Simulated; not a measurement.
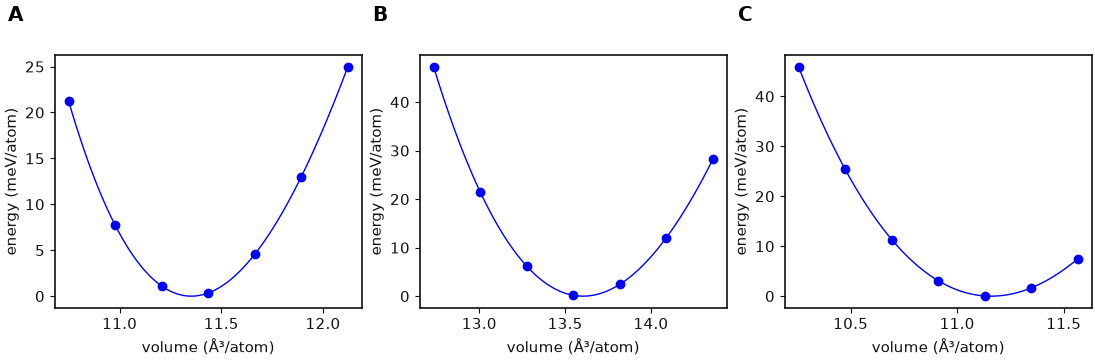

Each panel shows the energy against volume for one of these solids: CrCuO₂, R-3m (No. 166); Fe, Fmmm (No. 69); VRu, P4/mmm (No. 123).

Computed with an electronic-structure code: all-electron LAPW DFT, collinear spins; energies at scaled volumes of the given cell, shape and fractions fixed, counted from the fit's minimum, third-order Birch-Murnaghan fit. Level: PBE, collinear spin.

Q: Match the panels to the solids.

A: A is Fe (energy from 0.35 meV/atom to 24.96 meV/atom, V0 11.35 Å³/atom, B0 183 GPa); B is VRu (energy from 0.32 meV/atom to 47.22 meV/atom, V0 13.6 Å³/atom, B0 239 GPa); C is CrCuO₂ (energy from 0.04 meV/atom to 45.86 meV/atom, V0 11.16 Å³/atom, B0 172 GPa).

For CrCuO₂, limits of the calculation: shape and atomic fractions are frozen while scaling, which makes layered, chain and framework solids too stiff.

For Fe, limits of the calculation: shape and atomic fractions are frozen while scaling, which makes layered, chain and framework solids too stiff.

For VRu, limits of the calculation: the program warns: seeded moment not kept; shape and atomic fractions are frozen while scaling, which makes layered, chain and framework solids too stiff.

Timing: 3 timed runs behind this (PBE equation of state) took 10 to 12 min of wall time each, on 2 to 4 threads of Intel Xeon at 2.5 GHz (Skylake/Cascade Lake). The hosts were shared, so the times are rough. The program was a development build.
